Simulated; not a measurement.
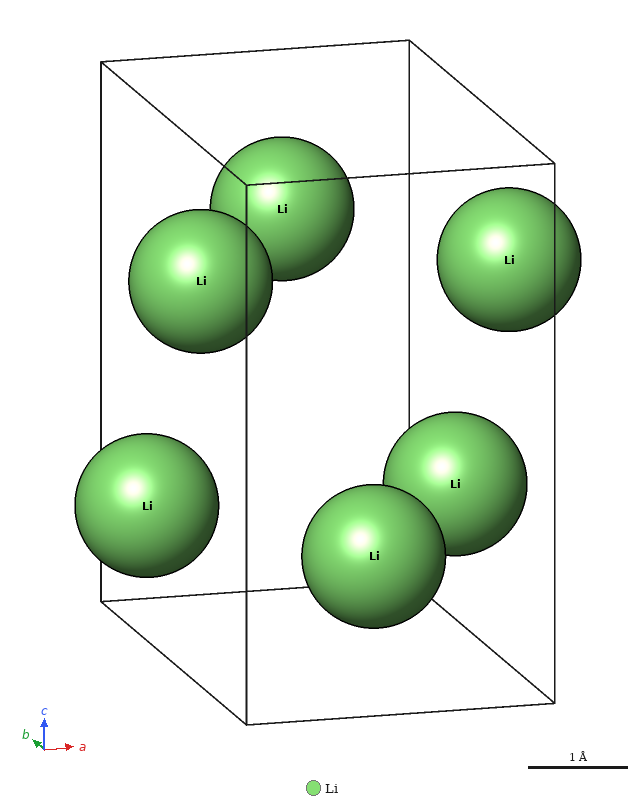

Crystal structure, spheres-only style, seen slightly off an axis. The wireframe shows the conventional unit cell.

The box has a = 3.25 Å, b = 5.32 Å, c = 5.63 Å, α = 90.00°, β = 90.00°, γ = 90.00°.

Determine the atoms per cell.

Answer. 4 (lithium), counting shared atoms by their share.

What are the crystal system and the lattice centring?

Answer. Base-centred orthorhombic.

What is the Hermann-Mauguin symbol of the space group?

Answer. Cmcm (No. 63), with Li on 4c.

It goes back to a measured structure from the Crystallography Open Database. The cell was then strained or its atoms displaced on purpose. A calculation with the program used it as input.

The PBE single point behind this (2 atoms in its input) took 9.9 s of wall time on one thread (processor not recorded). The program was a development build.
